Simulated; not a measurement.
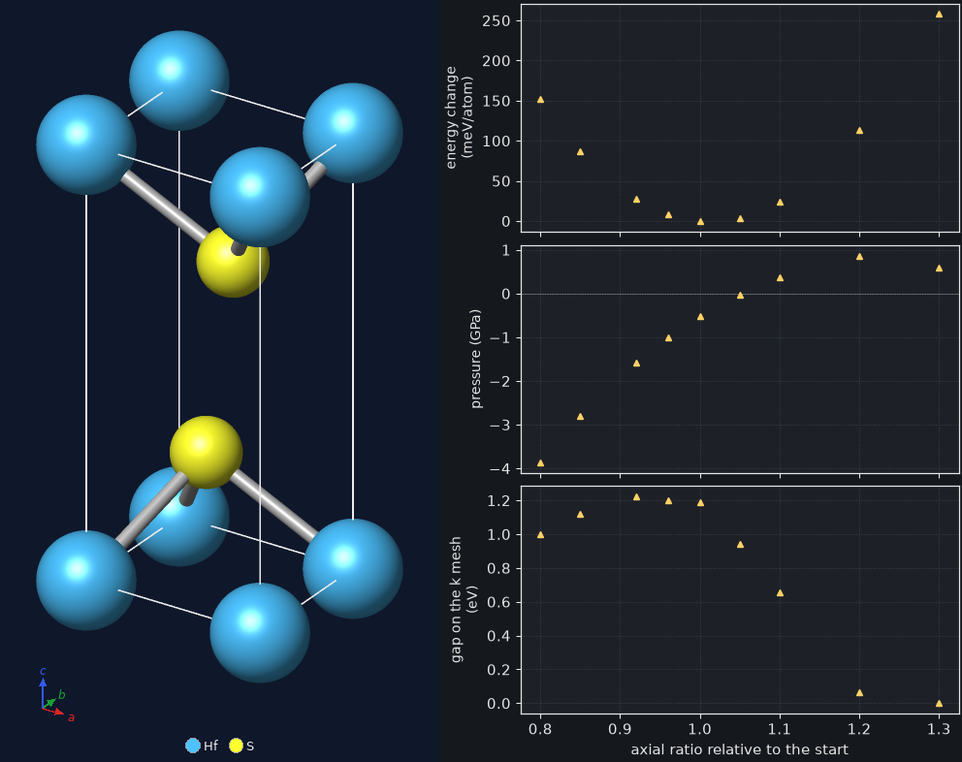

How it was computed, with an electronic-structure code: deformation of a crystal at fixed volume, lengths along the axis scaled against those across it, fractional coordinates fixed, by plane-wave density functional theory with PAW datasets, free energies less that of the undisturbed cell, pressure positive in compression; scalar-relativistic. Level: PBE with D3(BJ), no spin polarisation.

| setting | value |
| --- | --- |
| wave cutoff | 420 eV |
| k mesh | 12×12×6 |
| occupations | Gaussian |
| smearing width | 0.05 eV |
| k shift | (0, 0, 0) (mesh steps) |
| start | as given |
| path | axial |
| axis direction | (0, 0, 1) (Cartesian unit vector) |

The given structure:
```
CELL_PARAMETERS angstrom
3.63966 0.00000 0.00000
-1.81983 3.15204 0.00000
0.00000 0.00000 6.05556
ATOMIC_POSITIONS crystal
Hf 0.00000 0.00000 0.00000
S 0.66667 0.33333 0.76395
S 0.33333 0.66667 0.23605
```

Figure. Energy change, pressure and gap on the k mesh against relative axial ratio for HfS₂, space group P-3m1 (No. 164). The cell is drawn beside the plot.

The energy change is 152 meV/atom at relative axial ratio 0.80 and 258 meV/atom at 1.30; the lowest computed point is at relative axial ratio 1.00 (0 meV/atom). The pressure goes from −3.868 GPa at relative axial ratio 0.80 to 0.587 GPa at 1.30, not monotonically, with a high of 0.867 GPa at 1.20, and changes sign near 1.05. The gap on the k mesh is zero at relative axial ratio 1.30 and open elsewhere, at most 1.225 eV at 0.92.

Limits of the calculation: gap closes along the scan on a mesh chosen for the insulator; reference crystal is not relaxed; the atomic fractions, and in a volume scan the shape, are frozen while scaling, which makes layered, chain and framework solids too stiff.

Cost: 9 of the runs behind this (PBE+D3(BJ) single point; inputs of 3 atoms) took 5.3 to 9.4 s of wall time each (median 6.2 s), on one thread of AMD EPYC 7R43 (Zen 3). Launch command: `dft run input.yaml --threads 1 --pin off --max-ram 2560MiB --backend cpu --events-out ev --progress --plain --runs-dir out`. The hosts were shared with other jobs. The program was a development build.
